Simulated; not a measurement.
# NbC (Niobocarbide): properties at the relaxed cell, part 2 of 2

The task, for NbC (Niobocarbide): compute bands, density of states and charges and measure the bulk modulus from energies at several volumes.

DFT r2SCAN, scalar-relativistic, plane waves, PAW.

## 5. The cell scaled to 0.94 of its volume

File input.yaml:

```yaml
crystal:
  lattice:
    - [0.0, 2.1951671435, 2.1951671435]
    - [2.1951671435, 0.0, 2.1951671435]
    - [2.1951671435, 2.1951671435, 0.0]
  atoms:
    - { symbol: Nb, position: [0.0, 0.0, 0.0] }
    - { symbol: C, position: [0.5, 0.5, 0.5] }
basis:
  ecutwfc: 500
kpoints:
  mp_grid: { grid: [16, 16, 16] }
hamiltonian:
  xc: r2scan
scf:
  occupations: { method: gaussian, width: 0.1 }
output:
  forces: true
  stress: true
  eigenvalues: true
```

Run with:

```
$ dft run input.yaml --threads 1 --pin off --max-ram 2560MiB --backend cpu --events-out ev --progress --plain --runs-dir out
```

Log:

```text
Warning: RAYON_NUM_THREADS=1 ignored (pool sized by the plan → 1); use --threads N
Engine: dft, x86_64-unknown-linux-gnu
Pseudopotentials: kind: paw
Pseudopotential: Nb, paw, valence charge 13, recommended cutoff 500 eV (meta_gga), Nb.paw
Pseudopotential: C, paw, valence charge 4, recommended cutoff 500 eV (meta_gga), C.paw
Functional definition: r2SCAN
  parameter k0 = 0.174
  parameter k1 = 0.065
  parameter a1 = 4.9479
  exchange = r2scan_x(k0 = k0, k1 = k1, a1 = a1)
  correlation = r2scan_c
Crystal: 2 atoms, lattice volume = 21.156 Å³
Basis set: ecut = 500 eV, 537 PW (Γ), exchange–correlation on 96×96×96 points (64 copies of the dense FFT grid, shifted against one another)
Bands: 13, of which v1, the nominal top of the filled ones, is band 9 counted from 1 (8 counted from 0)
Symmetry: 48 space group operations
Space group: Fm-3m (ITA 225), of the structure as read, at distance tolerance 2.8e-5 Å
k-points: 145 of 4096
Non-local potential: Nb, projectors of the file, l = 0: 3, l = 1: 2, l = 2: 2, l = 3: 1
Non-local potential: C, projectors of the file, l = 0: 2, l = 1: 2, l = 2: 1
PAW form: soft (Blöchl's): semilocal exchange-correlation on the pseudo side does not see the compensation charge
PAW frozen core: Nb, regenerated for the run's functional (the file was generated under x = pbe(κ = 0.804, μ = 0.2195149727645171), c = pbe(β = 0.06672455060314922))
PAW frozen core: C, regenerated for the run's functional (the file was generated under x = pbe(κ = 0.804, μ = 0.2195149727645171), c = pbe(β = 0.06672455060314922))
PAW one-centre angular grid: Nb, 590 points (default); XC on 160 Gauss nodes
PAW one-centre angular grid: C, 302 points (default); XC on 239 of its mesh's 2573 points in the sphere
Initial density: superposition of atomic densities (neutral atoms: chi_scale 0, normalization atom), corrected by the library's trained network
Initial wavefunctions: pseudopotential atomic-orbital guess
Functional: x = r2scan, c = r2scan; τ floored in thin density (d = 2e-4 eV/Å³)
SCF iter   1: F=—  HF=-4816.473183 eV  |F-HF|=—  |Δ(HF+E_count)|=         —  Δρ=1.39e-2  dr2=4.87e-2  dr2_τ=1.79e-1  ethr=1.77e-3  ⟨swp⟩=5.1  Hψ=10547  notcnv=0
preconditioner: auto → none  [metal: Δε(μ)=0.063 eV  Ē_g=10.473 eV  σ=0.100 eV  W_gap=0.32  n_scr=8 (ndim 8)  ℏωp=24.2 eV  f_vac=0.000  D(μ)=0.59/eV (n_scr^D=0)  sad-step TF]
SCF iter   2: F=—  HF=-4816.485985 eV  |F-HF|=—  |Δ(HF+E_count)|=   1.28e-2  Δρ=6.42e-3  dr2=6.18e-3  dr2_τ=1.11e-3  ethr=2.86e-4  ⟨swp⟩=2.0  Hψ=4292  notcnv=0  defer=55
SCF iter   3: F=—  HF=-4816.486512 eV  |F-HF|=—  |Δ(HF+E_count)|=   5.27e-4  Δρ=1.58e-3  dr2=2.01e-4  dr2_τ=2.18e-5  ethr=3.63e-5  ⟨swp⟩=2.4  Hψ=2611  notcnv=0  defer=55
SCF iter   4: F=—  HF=-4816.486714 eV  |F-HF|=—  |Δ(HF+E_count)|=   2.02e-4  Δρ=2.00e-4  dr2=4.06e-6  dr2_τ=6.89e-7  ethr=1.18e-6  ⟨swp⟩=2.1  Hψ=2457  notcnv=0  defer=55
SCF iter   5: F=—  HF=-4816.486723 eV  |F-HF|=—  |Δ(HF+E_count)|=   8.52e-6  Δρ=3.66e-5  dr2=1.53e-7  dr2_τ=8.26e-9  ethr=2.39e-8  ⟨swp⟩=2.2  Hψ=2799  notcnv=0  defer=55
SCF iter   6: F=-4816.486723 eV  HF=-4816.486723 eV  |F-HF|=4.41e-9  |Δ(HF+E_count)|=   5.54e-7  Δρ=1.42e-5  dr2=3.42e-8  dr2_τ=9.14e-10  ethr=5.88e-10  ⟨swp⟩=7.1  Hψ=9517  notcnv=0
SCF 1 converged in 6 iterations: F = -4816.486723 eV  dr2 = 3.42e-8
SCF converged after 6 iterations
Free energy (F): -4816.486723 eV
Harris-Foulkes:  -4816.486723 eV  (|F-HF|=4.41e-9)
Internal energy: -4816.483357 eV  (E = F + TS)
E sigma→0 (E₀):  -4816.485040 eV
Entropy (-TS):   -0.003366 eV (-1.683 meV/atom)
Fermi energy:    20.040845 eV
--- Per-component energies (eV) ---
  E_band       = -27.009009
  E_kinetic    = 488.820719
  E_local      = -664.945794  (includes V_loc(G=0)·N_el)
  E_nonlocal   = 143.465079
  E_hartree    = 203.462791
  E_xc         = -220.190482
  E_vxc        = -306.043538  (∫ρ·V_xc dr)
  E_paw        = -3190.037764  (= ΣΔE_a)
  E_vpaw       = -113.373235  (= ΣTr[D̂ρ^β])
  E_aug_tail   = 0.000006  (compensation charges beyond the density's cutoff)
  E_vtau       = 18.141316  (kinetic-family band-sum trace: ∫τ·v_τ [+ j·A + Jᵃ·Aᵃ] dr)
  E_ewald      = -1576.840708
  E_core_change = -0.217204  (= ΣΔE_core)
  E_smearing   = -0.003366  (= −TS)
  E_closure    = -0.000000  (closes the sum)
  Σ components = -4816.486723   (vs F -4816.486723, Δ=0.00e0)
--- Forces (eV/Å), atoms counted from 1 ---
  atom   1  Nb    -0.00000000     0.00000000     0.00000000
  atom   2  C      0.00000000     0.00000000    -0.00000000
  max |Σ_I F_I| component: 2.43e-30 eV/Å
--- Stress (GPa, compression-positive) ---
       21.875893      -0.000000       0.000000
        0.000000      21.875893      -0.000000
        0.000000       0.000000      21.875893
  P = ⅓ Tr σ = 21.8759 GPa (218.759 kbar)
--- Band table (eV; the first three rows and the last of 145) ---
  k-point 0: bands = ["-37.5423", "-12.4690", "-12.4690", "-12.4690", "5.4626", "18.6391", "18.6391", "18.6391", "19.6694", "19.6694", "19.6694", "20.4440", "20.4440"]
  k-point 1: bands = ["-37.5368", "-12.5132", "-12.4727", "-12.4727", "5.5742", "18.0893", "18.3974", "18.3974", "19.1287", "19.1287", "20.0193", "21.4469", "21.4469"]
  k-point 2: bands = ["-37.5210", "-12.6375", "-12.4834", "-12.4834", "5.8976", "17.1017", "17.4724", "17.4724", "19.2735", "19.2735", "20.4831", "22.8767", "22.8767"]
  k-point 144: bands = ["-37.3460", "-13.1179", "-13.1179", "-12.8557", "7.6363", "14.8813", "15.3216", "15.3216", "21.7775", "21.7775", "23.7370", "25.9301", "26.1492"]
```

Run time: 2.8 s. Hardware: 1 thread of Intel Xeon 6975P-C (Granite Rapids), shared host; peak memory 0.46 GiB.

## 6. Volume × 1.06

Changes to input.yaml since step 5:

```diff
@@ -2,5 +2,5 @@
   lattice:
-    - [0.0, 2.1951671435, 2.1951671435]
-    - [2.1951671435, 0.0, 2.1951671435]
-    - [2.1951671435, 2.1951671435, 0.0]
+    - [0.0, 2.2848635224, 2.2848635224]
+    - [2.2848635224, 0.0, 2.2848635224]
+    - [2.2848635224, 2.2848635224, 0.0]
   atoms:
```

Run with:

```
$ dft run input.yaml --threads 1 --pin off --max-ram 2560MiB --backend cpu --events-out ev --progress --plain --runs-dir out
```

Log:

```text
Warning: RAYON_NUM_THREADS=1 ignored (pool sized by the plan → 1); use --threads N
[... 10 set-up lines as earlier in the session ...]
Crystal: 2 atoms, lattice volume = 23.857 Å³
Basis set: ecut = 500 eV, 609 PW (Γ), exchange–correlation on 96×96×96 points (64 copies of the dense FFT grid, shifted against one another)
Bands: 13, of which v1, the nominal top of the filled ones, is band 9 counted from 1 (8 counted from 0)
[... 2 set-up lines as earlier in the session ...]
k-points: 145 of 4096
[... 10 set-up lines as earlier in the session ...]
SCF iter   1: F=—  HF=-4816.502428 eV  |F-HF|=—  |Δ(HF+E_count)|=         —  Δρ=1.57e-2  dr2=8.12e-2  dr2_τ=1.38e-1  ethr=1.77e-3  ⟨swp⟩=5.0  Hψ=10241  notcnv=0
preconditioner: auto → none  [metal: Δε(μ)=0.003 eV  Ē_g=9.438 eV  σ=0.100 eV  W_gap=0.02  n_scr=8 (ndim 8)  ℏωp=22.8 eV  f_vac=0.000  D(μ)=0.61/eV (n_scr^D=0)  sad-step TF]
SCF iter   2: F=—  HF=-4816.501624 eV  |F-HF|=—  |Δ(HF+E_count)|=   8.04e-4  Δρ=5.91e-3  dr2=5.23e-3  dr2_τ=2.52e-3  ethr=4.77e-4  ⟨swp⟩=2.0  Hψ=3620  notcnv=0  defer=50
SCF iter   3: F=—  HF=-4816.502438 eV  |F-HF|=—  |Δ(HF+E_count)|=   8.14e-4  Δρ=2.09e-3  dr2=4.92e-4  dr2_τ=3.90e-5  ethr=3.08e-5  ⟨swp⟩=2.4  Hψ=2362  notcnv=0  defer=50
SCF iter   4: F=—  HF=-4816.502787 eV  |F-HF|=—  |Δ(HF+E_count)|=   3.49e-4  Δρ=3.20e-4  dr2=1.53e-5  dr2_τ=3.44e-6  ethr=2.89e-6  ⟨swp⟩=2.0  Hψ=2446  notcnv=0  defer=50
SCF iter   5: F=—  HF=-4816.502794 eV  |F-HF|=—  |Δ(HF+E_count)|=   7.91e-6  Δρ=6.41e-5  dr2=5.08e-7  dr2_τ=4.22e-8  ethr=9.02e-8  ⟨swp⟩=2.1  Hψ=2548  notcnv=0  defer=50
SCF iter   6: F=-4816.502796 eV  HF=-4816.502796 eV  |F-HF|=2.47e-8  |Δ(HF+E_count)|=   1.91e-6  Δρ=2.57e-5  dr2=8.47e-8  dr2_τ=2.35e-8  ethr=5.88e-10  ⟨swp⟩=7.4  Hψ=9534  notcnv=0
SCF 1 converged in 6 iterations: F = -4816.502796 eV  dr2 = 8.47e-8
SCF converged after 6 iterations
Free energy (F): -4816.502796 eV
Harris-Foulkes:  -4816.502796 eV  (|F-HF|=2.47e-8)
Internal energy: -4816.499002 eV  (E = F + TS)
E sigma→0 (E₀):  -4816.500899 eV
Entropy (-TS):   -0.003795 eV (-1.897 meV/atom)
Fermi energy:    17.539283 eV
--- Per-component energies (eV) ---
  E_band       = -67.492653
  E_kinetic    = 478.692147
  E_local      = -739.685155  (includes V_loc(G=0)·N_el)
  E_nonlocal   = 142.691765
  E_hartree    = 223.340897
  E_xc         = -217.021304
  E_vxc        = -301.308626  (∫ρ·V_xc dr)
  E_paw        = -3189.361134  (= ΣΔE_a)
  E_vpaw       = -112.432908  (= ΣTr[D̂ρ^β])
  E_aug_tail   = 0.000009  (compensation charges beyond the density's cutoff)
  E_vtau       = 17.865191  (kinetic-family band-sum trace: ∫τ·v_τ [+ j·A + Jᵃ·Aᵃ] dr)
  E_ewald      = -1514.939023
  E_core_change = -0.217204  (= ΣΔE_core)
  E_smearing   = -0.003795  (= −TS)
  E_closure    = -0.000000  (closes the sum)
  Σ components = -4816.502796   (vs F -4816.502796, Δ=0.00e0)
--- Forces (eV/Å), atoms counted from 1 ---
  atom   1  Nb    -0.00000000     0.00000000     0.00000000
  atom   2  C      0.00000000    -0.00000000     0.00000000
  max |Σ_I F_I| component: 2.70e-30 eV/Å
--- Stress (GPa, compression-positive) ---
      -16.061058      -0.000000      -0.000000
       -0.000000     -16.061058       0.000000
        0.000000      -0.000000     -16.061058
  P = ⅓ Tr σ = -16.0611 GPa (-160.611 kbar)
--- Band table (eV; the first three rows and the last of 145) ---
  k-point 0: bands = ["-40.2681", "-15.2861", "-15.2861", "-15.2861", "3.6034", "16.3420", "16.3420", "16.3420", "17.2687", "17.2687", "17.2687", "17.8293", "17.8293"]
  k-point 1: bands = ["-40.2649", "-15.3140", "-15.2887", "-15.2887", "3.6959", "15.8445", "16.1151", "16.1151", "16.7557", "16.7557", "17.5654", "18.7569", "18.7569"]
  k-point 2: bands = ["-40.2558", "-15.3928", "-15.2960", "-15.2960", "3.9655", "14.9306", "15.2793", "15.2793", "16.8820", "16.8820", "17.9564", "20.0185", "20.0185"]
  k-point 144: bands = ["-40.1549", "-15.7076", "-15.7076", "-15.5365", "5.6847", "12.8874", "13.1250", "13.1250", "19.0345", "19.0345", "20.5699", "22.4394", "22.4760"]
```

Wall time 2.6 s (1 thread of Intel Xeon 6975P-C (Granite Rapids), shared host); peak memory 0.47 GiB.

## 7. Fit of the equation of state

```csv
volume (Å³/atom),energy above the lowest point (meV/atom),pressure (GPa),gap on the mesh (eV)
10.578,43.6,21.88,0.00
10.916,10.3,10.08,0.00
11.253,0.0,-0.02,0.00
11.591,9.4,-8.66,0.00
11.928,35.7,-16.06,0.00
```

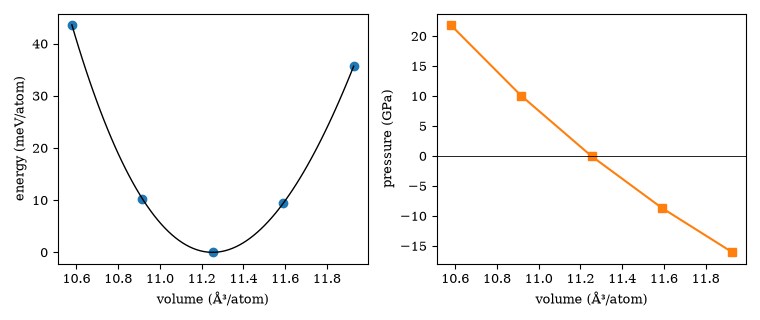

Energy with the third-order Birch-Murnaghan fit and pressure against volume.

## 8. Results

This closing draws on all 2 parts.

| quantity | value |
| --- | --- |
| gap | none (metal) |
| states at the Fermi level | 0.70 per eV per cell |
| Bader charges | Nb +1.85, C -1.85 e |
| equilibrium volume of the fit | 11.25 Å³/atom |
| bulk modulus | 311 GPa |
| its pressure derivative | 4.2 |

**Reading.** It comes out metallic. Of the projected weight within 0.25 eV of the Fermi level, the largest part is Nb 4d (74 %). Charge transfer between the atoms is strong (Bader charges up to 1.8 e). The fit puts the minimum at 11.25 Å³/atom with B = 311 GPa and B' = 4.2.
